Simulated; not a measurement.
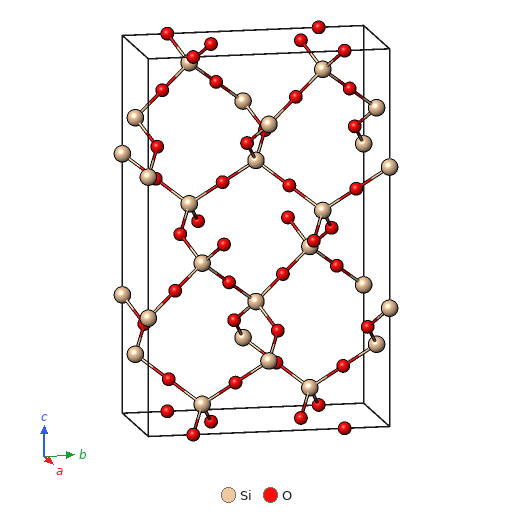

System: SiO₂, space group Fddd (No. 70). The picture shows the conventional cell.

Input of the run:
```
crystal:
  lattice:
    - [0.0, 4.7610222186, 7.4276995832]
    - [2.3794078825, 0.0, 7.4276995832]
    - [2.3794078825, 4.7610222186, 0.0]
  atoms:
    - { symbol: Si, position: [0.5631579705, 0.5631579705, 0.9368420295] }
    - { symbol: Si, position: [0.3131579705, 0.3131579705, 0.6868420295] }
    - { symbol: Si, position: [0.6868420295, 0.6868420295, 0.3131579705] }
    - { symbol: Si, position: [0.9368420295, 0.9368420295, 0.5631579705] }
    - { symbol: O, position: [0.625, 0.125, 0.625] }
    - { symbol: O, position: [0.625, 0.625, 0.125] }
    - { symbol: O, position: [0.625, 0.625, 0.625] }
    - { symbol: O, position: [0.125, 0.625, 0.625] }
    - { symbol: O, position: [0.186216495, 0.813783505, 0.186216495] }
    - { symbol: O, position: [0.813783505, 0.186216495, 0.813783505] }
    - { symbol: O, position: [0.436216495, 0.063783505, 0.436216495] }
    - { symbol: O, position: [0.063783505, 0.436216495, 0.063783505] }
basis:
  ecutwfc: 420
kpoints:
  mp_grid: { grid: [6, 6, 6] }
hamiltonian:
  xc: pbe
scf:
  occupations: { method: fixed }
output:
  eigenvalues: true
phonons:
  method: dfpt
  dielectric: true
  rigid_motions: translations
```

Launched with:
```bash
dft run input.yaml --threads 4 --pin off --max-ram 12288MiB --backend cpu --events-out ev --progress --plain --runs-dir out
```

Method: harmonic phonon frequencies at the zone centre with atoms at rest in the given cell, without the long-range term of polar modes, the three translations left out, imaginary frequencies are negative; plane waves with PAW datasets, Γ-centred k mesh. Level: PBE, no spin polarisation.

wave cutoff 420 eV; k mesh 6×6×6; occupations fixed; pressure 0 GPa; phonon method linear response.

Describe the result: the zone-centre optical phonon frequencies (the three acoustic modes are left out).

One mode is imaginary, the softest at 33.8i cm⁻¹, so the structure is dynamically unstable. The highest mode lies at 1216.9 cm⁻¹ (without the field of polar modes).

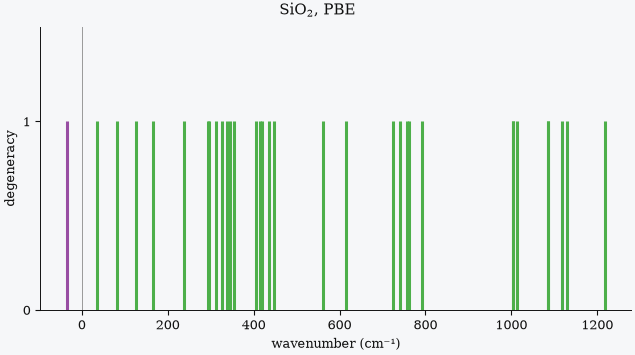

Imaginary frequencies are drawn as negative.

Cost: the PBE phonon run behind this took 6.7 min of wall time on 4 threads of Arm Neoverse V2, with a peak memory of 3.5 GiB. The host was shared, so the time is rough. The program was a development build.
